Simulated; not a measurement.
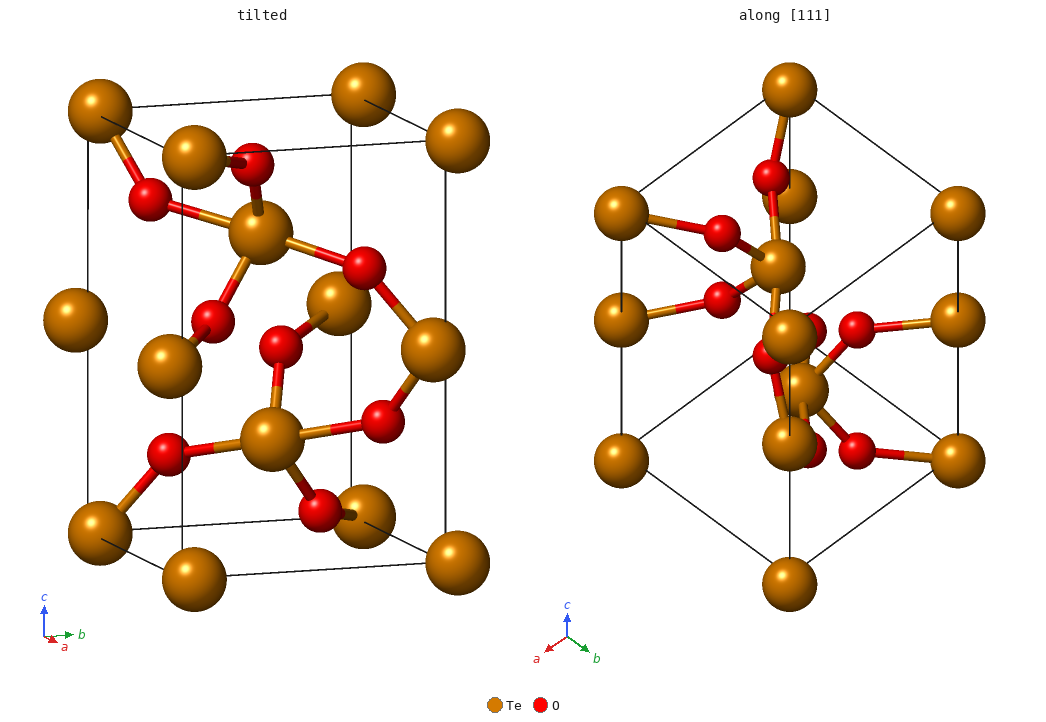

The figure gives a ball-and-stick picture of the atoms, viewed slightly off an axis and along [111]. The conventional unit cell is outlined; an atom on or near a face, edge or corner is repeated at each equivalent position. Cell: a = 4.994 Å, b = 4.994 Å, c = 7.655 Å, α = 90.00°, β = 90.00°, γ = 90.00°.

In words:

- Formula: TeO₂.
- The space group is P4_12_12 (No. 92); the lattice is primitive tetragonal.
- Cell content: 4 Te, 8 O, that is 4 formula units.
- Te is linked to four O at about 1.9 to 2.2 Å. O sits among two Te in a bent arrangement at about 1.9 to 2.2 Å.
- The bonds build a three-dimensional framework.

The model was built from a structure as deposited in the Crystallography Open Database. Earlier steps of the study may have refined or changed the cell and positions. The program was used for an electronic-structure calculation on it.

Cost: the PBE single point behind this (12 atoms in its input) took 2 min on one thread of Intel Xeon 6975P-C (Granite Rapids), with a peak memory of 1.1 GiB. The host was shared, so the time is rough. The program was a development build.
